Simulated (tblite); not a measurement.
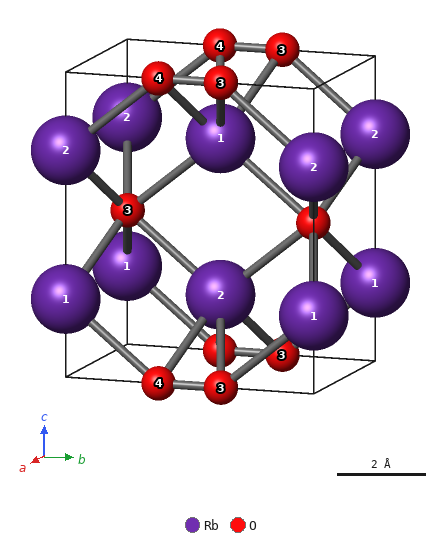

*The structure as given in the input (ball-and-stick view of the cell 2 times as large as that of the calculation, set on its symmetry axes, seen slightly off an axis; atoms are numbered from 1 in the order of the input).*

Near neighbours in the crystal (not all of them lie inside the picture): Rb has 6 O at 2.81 to 2.88 Å; O has 1 O at 1.51 Å and 6 Rb at 2.81 to 2.88 Å.

**Single-point calculation of RbO**

The run: single-point calculation of RbO (Immm, 4 atoms in the cell). Method and program: with the settings of its input (tblite 0.8.0).

The structure derives from a Materials Project entry. Some settings of this run were made unusual or wrong on purpose. The geometry comes from this level: r2SCAN.

### Input
```python
import json
from ase import Atoms
from ase.build import make_supercell
from ase.units import Bohr, GPa, Hartree
from tblite.interface import Calculator

atoms = Atoms(['Rb', 'Rb', 'O', 'O'],
              cell=[[-2.08999176, 2.9939656, 3.53194096], [2.08999176, -2.9939656, 3.53194096], [2.08999176, 2.9939656, -3.53194096]],
              scaled_positions=[[0.256218264, 0.256218264, 0.0], [0.743781736, 0.743781736, 0.0], [0.625725184, 0.0, 0.625725184], [0.374274816, 0.0, 0.374274816]],
              pbc=True)
cluster = make_supercell(atoms, [[0, 1, 1], [1, 0, 1], [1, 1, 0]])
calc = Calculator('GFN2-xTB', cluster.numbers, cluster.positions / Bohr, lattice=cluster.cell[:] / Bohr, periodic=cluster.pbc)
calc.set('temperature', 0.02 / Hartree)
calc.set('max-iter', 150)
res = calc.singlepoint()
levels = res.get('orbital-energies') * Hartree
nv = round(res.get('orbital-occupations').sum() / 2)
cells = len(cluster) // len(atoms)
out = {'energy_per_cell': res.get('energy') * Hartree / cells, 'homo': levels[nv - 1], 'lumo': levels[nv],
       'stress': (-res.get('virial') * Hartree / cluster.get_volume() / GPa).tolist(), 'charges': res.get('charges')[:len(atoms)].tolist(), 'electrons': 2 * nv / cells}
json.dump(out, open('results.json', 'w'))
for key, value in out.items():
    print(key, value)
```

Hardware: 1 thread of Arm Neoverse V2, 24 GiB of memory available, shared host.

Command:
```bash
python run.py
```

### The program's output
```
------------------------------------------------------------
  cycle        total energy    energy error   density error
------------------------------------------------------------
      1     -15.76142612633  -1.5900780E+01   5.3445885E-01
      2     -16.05255882537  -2.9113270E-01   1.1873269E+00
      3     -15.97556055829   7.6998267E-02   1.1551252E+00
      4     -16.27763165828  -3.0207110E-01   8.3163693E-01
      5     -16.27095434718   6.6773111E-03   7.7095391E-01
      6     -16.26136703943   9.5873077E-03   8.9694197E-01
      7     -16.01703496957   2.4433207E-01   8.8225342E-01
      8     -16.26097311871  -2.4393815E-01   6.2860443E-01
      9     -16.24685497366   1.4118145E-02   5.7995283E-01
     10     -16.27662278292  -2.9767809E-02   5.2091456E-01
     11     -16.20084743490   7.5775348E-02   5.1307374E-01
     12     -16.15014366266   5.0703772E-02   4.6944891E-01
     13     -16.21774736869  -6.7603706E-02   3.1802431E-01
     14     -16.27624498076  -5.8497612E-02   9.6257061E-02
     15     -16.19494141907   8.1303562E-02   1.3495148E-01
     16     -16.18576157952   9.1798396E-03   1.4949267E-01
     17     -16.20066279758  -1.4901218E-02   1.2966550E-01
     18     -16.25833473506  -5.7671937E-02   1.0221477E-01
     19     -16.24064360495   1.7691130E-02   9.7730171E-02
     20     -16.26691937723  -2.6275772E-02   9.6369854E-02
     21     -16.26434086644   2.5785108E-03   1.1014619E-01
     22     -16.26757190059  -3.2310342E-03   8.5294959E-02
     23     -16.26824543353  -6.7353294E-04   8.3985666E-02
     24     -16.26481015614   3.4352774E-03   8.2621188E-02
     25     -16.26929921569  -4.4890595E-03   8.0746996E-02
     26     -16.27155714054  -2.2579249E-03   8.2307937E-02
     27     -16.27303364866  -1.4765081E-03   7.7968459E-02
     28     -16.27271838049   3.1526817E-04   7.8282263E-02
     29     -16.33075111107  -5.8032731E-02   1.1767546E-02
     30     -16.28933817690   4.1412934E-02   6.7925035E-02
     31     -16.32768327296  -3.8345096E-02   2.5391842E-02
     32     -16.32157584263   6.1074303E-03   3.9635913E-02
     33     -16.32950259148  -7.9267488E-03   2.5419844E-02
     34     -16.32846795627   1.0346352E-03   2.3158678E-02
     35     -16.32820004611   2.6791016E-04   2.3022858E-02
     36     -16.32607596982   2.1240763E-03   2.5709678E-02
     37     -16.32215128152   3.9246883E-03   3.1495870E-02
     38     -16.31992615192   2.2251296E-03   3.4735079E-02
     39     -16.32866298610  -8.7368342E-03   1.8005202E-02
     40     -16.32940059776  -7.3761166E-04   1.6648315E-02
     41     -16.32992980270  -5.2920494E-04   1.4984497E-02
     42     -16.33101590948  -1.0861068E-03   1.0918450E-02
     43     -16.32930579352   1.7101160E-03   1.6824874E-02
     44     -16.33137800120  -2.0722077E-03   8.4084545E-03
     45     -16.33208896771  -7.1096652E-04   7.1617864E-04
     46     -16.33209406330  -5.0955859E-06   4.3303180E-04
     47     -16.33209004357   4.0197278E-06   7.5348949E-04
     48     -16.33209532188  -5.2783050E-06   1.4243805E-04
     49     -16.33209528624   3.5640191E-08   1.4787736E-04
     50     -16.33209526819   1.8041696E-08   1.5381671E-04
     51     -16.33209550542  -2.3722210E-07   2.4455879E-05
     52     -16.33209550538   4.0998316E-11   1.1779791E-05
------------------------------------------------------------

 total:                                   0.385 sec
energy_per_cell -222.20947769180034
homo -11.280564880170374
lumo -11.2663873049416
stress [[22.771583229340767, 3.4080862297894966e-05, -3.00294019229301e-06], [3.4080862296651033e-05, 29.493031938191546, 5.642615893715655e-06], [-3.002940192083739e-06, 5.642615893574961e-06, 46.11826882984899]]
charges [0.4784749974967546, 0.47847729619184565, -0.4785063807344332, -0.4785077371990323]
electrons 14.0
```

### What the run reported

- outcome: converged
- space group (tolerance 0.01 Å): Immm (71)
- electrons treated: 14
- total energy: −222.2095 eV
- band gap: 0.01 eV
- pressure: 32.79 GPa
- wall time: 0.88 s
- peak memory: 0.091 GiB

Some settings of this run were drawn to be unusual or wrong. It converged; results that depend on the unusual settings are not reference values.
